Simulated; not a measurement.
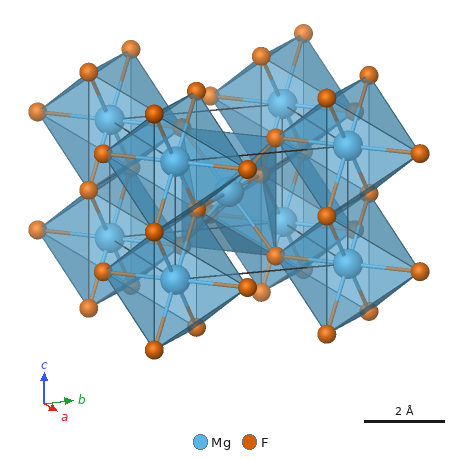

Reference structure: a crystal of MgF2 (built on the measured structure type) at its r2SCAN-relaxed geometry. The picture is a polyhedral view of the cell of the calculation, seen slightly off an axis.

Computed with DFT, HSE06, plane waves, PAW. Set-up: plane-wave cutoff 420 eV; k-point mesh 4 × 4 × 6; occupations fixed; no spin polarisation.

Now this is done to it. The cell is strained by +0.9 % along [1 1 0], −0.9 % along [1 −1 0], none along the third axis (volume 0.0 %). The atoms were relaxed with r2SCAN under that strain, and this is a single point on that geometry.

### What does the calculation give for the changed structure?

It costs 1.2 meV per atom. Pressure: 1.1 GPa before, 1.1 GPa after. The principal stresses (compression positive) are 3.0 GPa along [1 −1 0], 1.1 GPa along c, −0.7 GPa along [1 1 0]. The largest forces, 0.024 eV/Å, act on 2 F atoms of the calculation's cell. Some distances before and after: F–Mg 1.980 → 1.962 to 1.998 Å, F–Mg 1.995 → 1.986 to 2.003 Å. The space group (tolerance 0.01 Å) goes from P4_2/mnm (No. 136) to Cmmm (No. 65).

Time and hardware: of two timed runs behind this (HSE06 single point; inputs of 6 atoms), the shorter took 54 s of wall time and the longer 59 s, on 4 threads of Arm Neoverse N1. Launch command: `dft run input.yaml --threads 4 --pin off --max-ram 4608MiB --backend cpu --events-out ev --progress --plain --runs-dir out`. The hosts were shared, and the program was a development build.
